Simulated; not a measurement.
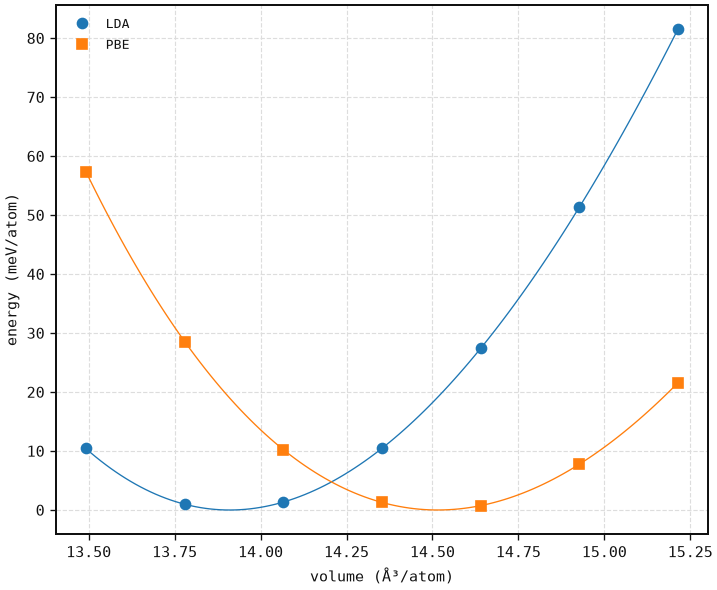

**Figure.** Energy against volume, with one curve for each functional, for MoP (space group P-6m2).

The fitted equilibrium volumes, smallest first, are LDA 13.910, PBE 14.515 Å³/atom. The fitted bulk moduli, smallest first, are PBE 223.4, LDA 251.3 GPa.

How it was computed, with an electronic-structure code: plane-wave DFT, no spin polarisation; energies at scaled volumes of the given cell, shape and fractions fixed, counted from the fit's minimum, third-order Birch-Murnaghan fit. All runs: no spin polarisation.

- k mesh: 10×10×8
- occupations: Fermi–Dirac
- smearing width: 0.05 eV
- potentials: built-in PAW
- wave cutoff: 420 eV
- density cutoff: 1680 eV

Keep in mind: the atomic fractions, and in a volume scan the shape, are frozen while scaling, which makes layered, chain and framework solids too stiff.

Timing: 16 timed runs behind this (inputs of 2 atoms) took 1.5 to 13 s of wall time each (median 1.6 s), on one thread of Intel Xeon at 2.3 GHz. The hosts were shared, so the times are rough. The program was a development build.
